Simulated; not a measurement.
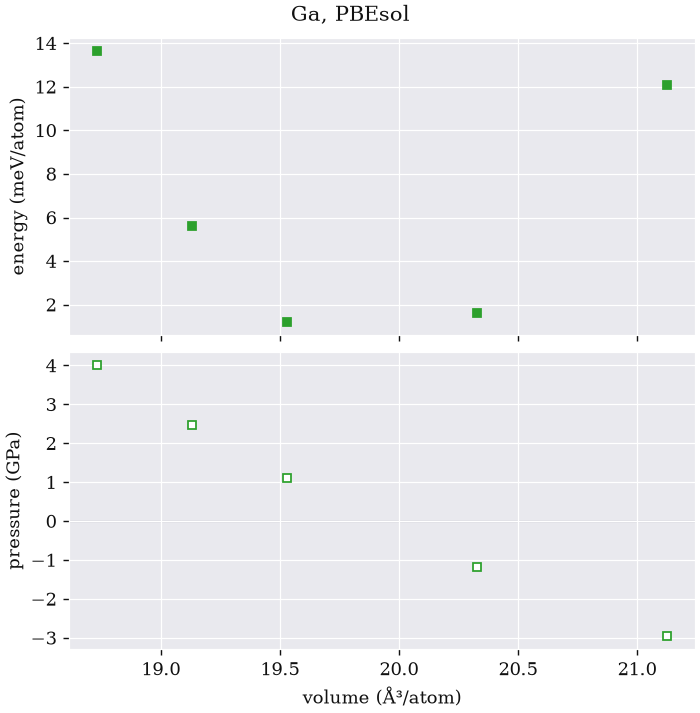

Plotted: energy and pressure against volume for Ga, space group Cmcm (No. 63).

Cell as given: a = 4.470 Å, b = 4.470 Å, c = 4.488 Å, α = 90.00°, β = 90.00°, γ = 62.73°; 4 atoms.

Calculation: all-electron LAPW DFT, no spin polarisation; energies at scaled volumes of the given cell, shape and fractions fixed, counted from the fit's minimum, third-order Birch-Murnaghan fit. Level: PBEsol.

k mesh 7×7×6; occupations Fermi–Dirac; smearing width 0.05 eV; potentials all electron LAPW, scalar relativistic; program settings basis error eV/atom 0.001.

The points at volume 19.93 Å³/atom and 20.73 Å³/atom are left out of the plot. What values does the calculation give there?

```json
{"volume (Å³/atom)": "19.93", "energy (meV/atom)": "0.01", "pressure (GPa)": "-0.10"}
{"volume (Å³/atom)": "20.73", "energy (meV/atom)": "5.75", "pressure (GPa)": "-2.11"}
```

Caveats: the atomic fractions, and in a volume scan the shape, are frozen while scaling, which makes layered, chain and framework solids too stiff.

The PBEsol equation of state behind this (4 atoms in its input) needed 3.5 min of wall time on 2 threads of Arm Neoverse V2. The host was shared, and the program was a development build.
